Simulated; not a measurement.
System: zincblende AgI, space group F-43m (No. 216), 2 atoms in the primitive cell, relaxed with r2SCAN; cubic a = 6.577 Å. Run without spin-orbit coupling: PBE, built-in PAW set, 6×6×6 k mesh, 420 eV cutoff, Fermi-Dirac smearing of 0.02 eV. Run with it: PBE, built-in PAW set, 6×6×6 k mesh, 420 eV cutoff, fixed occupations. Neither carries moments.

Without spin-orbit coupling the direct gaps are 1.34 eV at Γ and 3.45 eV at L.

Q: What does spin-orbit coupling change near the gap?

A: The threefold valence top at Γ (six states with spin) splits into a fourfold level on top and a twofold one 0.64 eV below it, the split-off level. The vertical gap goes from 1.34 to 1.12 eV at Γ and from 3.45 to 3.27 eV at L. A third of the splitting is 0.21 eV, which accounts for the change at Γ: the fourfold level rises by about that much. The smallest gap over all k points computed narrows from 1.34 eV (valence top at Γ, conduction bottom at Γ) to 1.12 eV.

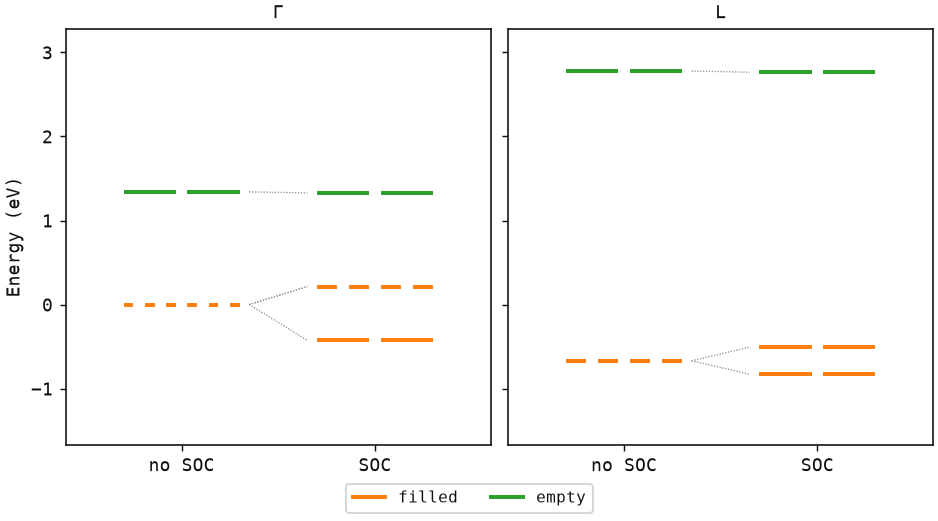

Levels at Γ and L, each bar one state with spin counted. Zero is the valence top without spin-orbit coupling, and the two sets are aligned on the mean of the six top valence states at Γ.

LDA, GGA and most meta-GGA functionals understate gaps.

Time and hardware: of two timed runs behind this (inputs of 2 atoms), the shorter needed 1 s of wall time and the longer 17 s, on 2 to 4 threads of AMD EPYC 7R43 (Zen 3) or Arm Neoverse V2. For example: PBE single point, 1 s on 4 threads. The hosts were shared with other jobs. The program was a development build.
